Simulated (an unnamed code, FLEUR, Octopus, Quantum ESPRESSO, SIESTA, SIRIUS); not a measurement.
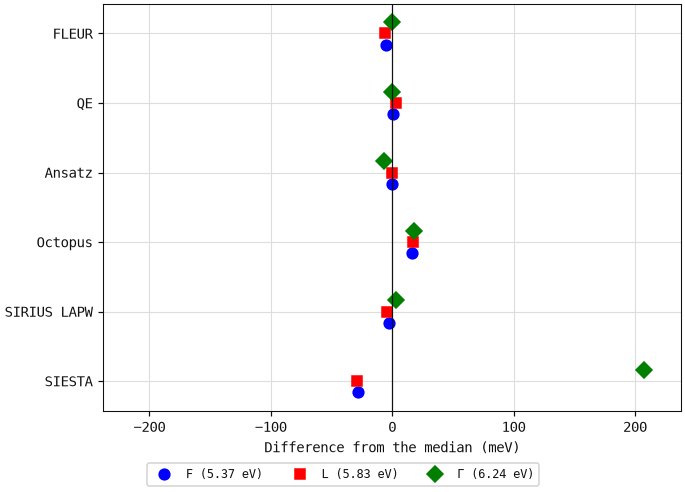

Direct gap at each named k point, for BN, space group R3m (No. 160), 2 atoms in the primitive cell; a = 2.502 Å, c = 10.119 Å (hexagonal axes). Six programs ran PBEsol (no spin polarisation, no spin-orbit coupling) on the same cell and 12×12×12 k mesh. The plot shows each result less the median of the plane-wave, real-space and all-electron runs, which the legend gives. In reduced coordinates of the cell that was run, F is (0.5, 0.5, 0) and L is (0.5, 0, 0). The smallest gap over all k points computed is less than these values: 4.14 eV in the unnamed code.

### What spread should one expect between these programs?

The plane-wave, real-space and all-electron programs (unnamed code, Octopus, SIRIUS LAPW, Quantum ESPRESSO and FLEUR) agree within 26 meV at these points. SIESTA departs by up to +207 meV (at Γ).

| program | kind | valence electrons | F (eV) | L (eV) | Γ (eV) |
| --- | --- | --- | --- | --- | --- |
| SIESTA | local basis | 8 | 5.346 | 5.796 | 6.448 |
| SIRIUS LAPW | all-electron | – | 5.371 | 5.821 | 6.244 |
| Octopus | real-space grid | 8 | 5.390 | 5.842 | 6.259 |
| unnamed code | plane waves | 8 | 5.374 | 5.825 | 6.234 |
| Quantum ESPRESSO | plane waves | 8 | 5.375 | 5.828 | 6.241 |
| FLEUR | all-electron | – | 5.369 | 5.819 | 6.241 |

Settings. PseudoDojo 0.4 standard (PBEsol files), DZP (energy shift 0.003 Ry) basis, Fermi-Dirac smearing of 0.05 eV (SIESTA 5.4.2). all-electron FP-LAPW, Fermi-Dirac smearing of 0.05 eV (SIRIUS). pseudodojo_pbesol (PseudoDojo 0.4, PBEsol), Fermi-Dirac smearing of 0.05 eV (Octopus 16.4). Unnamed-code PAW, 420 eV cutoff, Fermi-Dirac smearing of 0.05 eV (unnamed code). GBRV 1.5 PBEsol, 612 eV cutoff, Fermi-Dirac smearing of 0.05 eV (Quantum ESPRESSO). all-electron, Fermi-Dirac smearing of 0.05 eV (FLEUR MaX-R8.1 (later development tree)).

LDA, GGA and most meta-GGA functionals understate gaps. The usual form of BN is layered hexagonal. The unnamed code: the PAW data sets were made with another functional. SIESTA: the basis of atomic orbitals isn't converged, which shifts gaps and empty levels.

Wall-clock times with 2 atoms in the input: PBEsol band structure in the unnamed code, 3.1 s on 2 threads. The hosts were shared, and the unnamed code was a development build. The version of Quantum ESPRESSO was 7.5.
